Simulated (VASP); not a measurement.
# Energy of AsP along an even scaling of the cell

System: AsP (R3m, 2 atoms in the cell).
Method: Kohn-Sham DFT of a periodic cell, PBE, VASP PAW PBE potentials, recommended, no spin polarisation (VASP 6.6.1).

The 7 runs differ only in the geometry, by an even scaling of the cell at fixed fractional positions. The structure derives from a Materials Project entry.

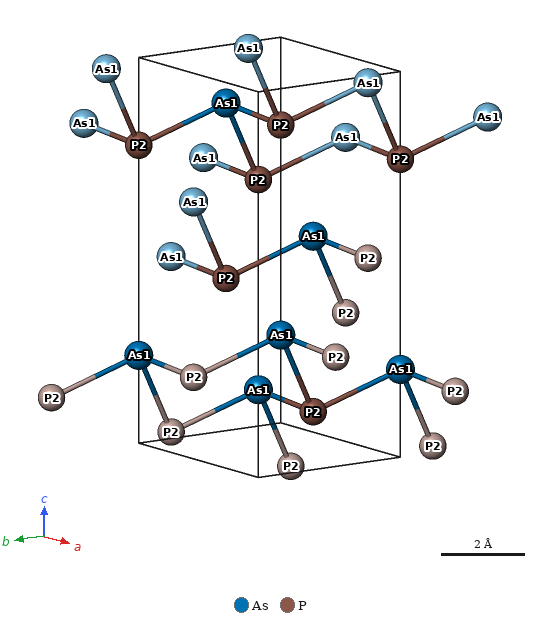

Figure 1. The structure of run 4 (ball-and-stick view of the cell 3 times as large as that of the calculation, set on its symmetry axes, seen at an oblique angle; neighbours outside the cell are drawn fainter; atoms are numbered from 1 in the order of the input).

**INCAR of run 4**
```
SYSTEM = AsP
ALGO = Normal
EDIFF = 1E-7
ENCUT = 520
GGA = PE
ISIF = 2
ISMEAR = -1
LASPH = .True.
LCHARG = .True.
LELF = .True.
LREAL = .False.
LVHAR = .True.
LWAVE = .False.
NBANDS = 12
NELM = 60
PREC = Accurate
SIGMA = 0.05
```

**KPOINTS of run 4**
```
k-points
0
Gamma
  9 9 9
  0 0 0
```

**POSCAR of run 4**
```
AsP
1.0
    1.8426322155      1.0638442056      3.3262746275
   -1.8426322155      1.0638442056      3.3262746275
    0.0000000000     -2.1276884113      3.3262746275
As P
1 1
Direct
    0.7725230000      0.7725230000      0.7725230000
    0.2274770000      0.2274770000      0.2274770000
```

Command:
```bash
cat potpaw_PBE.64/As/POTCAR potpaw_PBE.64/P/POTCAR > POTCAR
mpirun -np 1 vasp_std > vasp.out
```

Run 6 has the same physical settings and fractional positions; its lattice vectors (Å) are:
```
   1.866880    1.077844    3.370046
  -1.866880    1.077844    3.370046
   0.000000   -2.155688    3.370046
```

**Results, with one run withheld**

| run | volume per atom (Å³) | free energy per atom, from the lowest run given (meV) | pressure (GPa) | gap on the mesh (eV) |
| --- | --- | --- | --- | --- |
| 1 | 18.388 | 17.06 | 5.19 | 0.00 |
| 2 | 18.779 | 6.86 | 3.17 | 0.00 |
| 3 | 19.170 | 1.33 | 1.36 | 0.00 |
| 4 | 19.561 | 0.00 | −0.27 | 0.00 |
| 5 | 19.952 | 2.46 | −1.75 | 0.00 |
| 6 | 20.344 | ? | ? | ? |
| 7 | 20.735 | 17.33 | −4.29 | 0.11 |

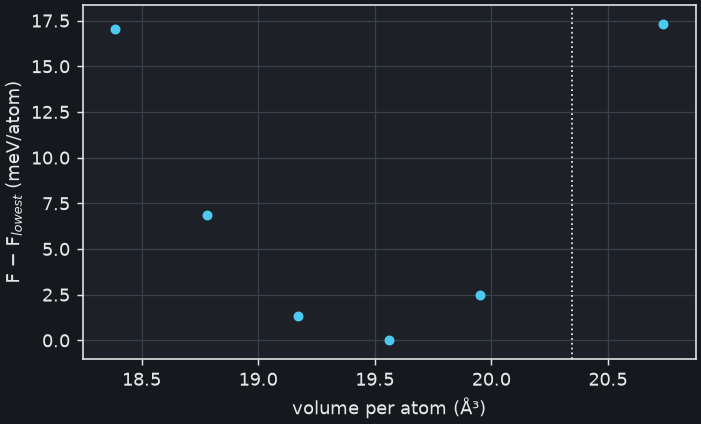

Figure 2. Free energy per atom of the runs given; the dotted line marks run 6.

Fit the runs given and predict run 6.

A cubic polynomial in V^(−2/3) (the Birch–Murnaghan form), fitted to the 6 runs given, misses them by under 0.01 meV per atom. With x = V^(−2/3) − 0.13848 Å⁻², it reads F = 0.05281 + 488.36 x + 5.6575e+05 x² + 3.2454e+05 x³ (meV per atom). At run 6 it gives 8.36 meV per atom, and the run itself gives 8.34. The slope of the fit gives a pressure −dF/dV of −3.07 GPa there, and the run prints −3.08 GPa. The fit has its minimum at 19.496 Å³ per atom, where V d²F/dV² gives 78.7 GPa. Cell shape and fractional positions are held, so this is the stiffness under even scaling; the relaxed bulk modulus wasn't computed. The gap on the mesh lies between 0.00 eV (run 1) and 0.11 eV (run 7); run 6 has 0.06 eV. These are gaps of this functional on this mesh, which can miss the band edges; they aren't the measured gap.

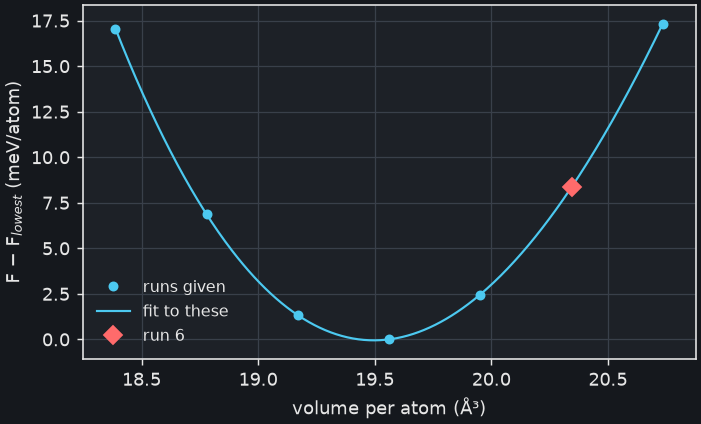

Figure 3. The fit and the withheld run.

**OSZICAR and lines of OUTCAR (run 6)**
```
N       E                     dE             d eps       ncg     rms          rms(c)
DAV:   1     0.266066747417E+02    0.26607E+02   -0.43484E+03  2040   0.701E+02
DAV:   2    -0.843468597988E+01   -0.35041E+02   -0.33446E+02  2752   0.112E+02
DAV:   3    -0.993526880212E+01   -0.15006E+01   -0.14953E+01  2604   0.231E+01
DAV:   4    -0.994489741434E+01   -0.96286E-02   -0.96270E-02  2332   0.220E+00
DAV:   5    -0.994496467646E+01   -0.67262E-04   -0.67261E-04  2660   0.192E-01    0.430E+00
DAV:   6    -0.990668656713E+01    0.38278E-01   -0.15480E-01  2280   0.137E+00    0.261E+00
DAV:   7    -0.990339132851E+01    0.32952E-02   -0.17361E-02  2572   0.773E-01    0.864E-01
DAV:   8    -0.990322441447E+01    0.16691E-03   -0.22620E-03  2356   0.257E-01    0.623E-02
DAV:   9    -0.990330020069E+01   -0.75786E-04   -0.25591E-04  2552   0.962E-02    0.499E-02
DAV:  10    -0.990332556829E+01   -0.25368E-04   -0.31257E-05  2412   0.349E-02    0.144E-02
DAV:  11    -0.990333121542E+01   -0.56471E-05   -0.13055E-05  2472   0.185E-02    0.489E-03
DAV:  12    -0.990333151483E+01   -0.29941E-06   -0.13016E-06  2540   0.665E-03    0.251E-03
DAV:  13    -0.990333161222E+01   -0.97388E-07   -0.79567E-08  1812   0.176E-03
   1 F= -.99033316E+01 E0= -.99026246E+01  d E =-.141402E-02
[... from OUTCAR:]
  free energy    TOTEN  =        -9.90333161 eV
  energy without entropy =       -9.90191759  energy(sigma->0) =       -9.90262460
 E-fermi :   5.9711     XC(G=0):  -9.9939     alpha+bet :-10.8481
  free  energy   TOTEN  =        -9.9033316122 eV
  energy  without entropy=       -9.9019175946  energy(sigma->0) =       -9.90262460
```

Wall-clock times with 2 atoms in the input: PBE equation of state (6 runs), 25 to 27 s each; PBE single point, 27 s. They ran on one MPI rank of Intel Xeon Platinum 8559C (Emerald Rapids). Each time covers all that its run computed. The hosts were shared with other jobs.
